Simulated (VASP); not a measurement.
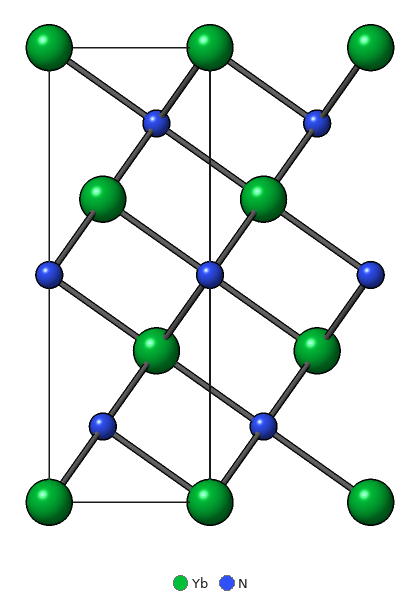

The picture looks along a close-packed row of the hexagonal mesh; [111] points upwards. Every atom sits on one of the three columns of the mesh; call them A, B, C in the order in which they first turn up. The box is the hexagonal cell of the face-centred cubic lattice. The sequence starts with the first layer at or above the cell's origin.

System YbN (space group Fm-3m, No. 225); source of the atomic positions: an entry of the Crystallography Open Database, as set up for an electronic-structure calculation.

Question: List the layers of one repeat.

Answer: Yb(A) – N(B) – Yb(C) – N(A) – Yb(B) – N(C) (six layers in 8.29 Å).

Question: How are the N layers alone stacked?

Answer: N layers alone: BAC, the cubic close-packed type.

Question: Which positions between or in the N layers do the other atoms fill?

Answer: Yb: three octahedral sites in each hexagonal cell.

Heights of the layers:

```tsv
layer	atoms (column)	height (Å)	to next (Å)
1	Yb(A)	0.00	1.38
2	N(B)	1.38	1.38
3	Yb(C)	2.76	1.38
4	N(A)	4.14	1.38
5	Yb(B)	5.53	1.38
6	N(C)	6.91	1.38
```

Timing: the PBE single point behind this (2 atoms in its input) took 2.8 min (wall time) on one MPI rank of Intel Xeon Platinum 8559C (Emerald Rapids). Command: `mpirun -np 1 vasp_std > vasp.out`. The host was shared, so the time is rough.
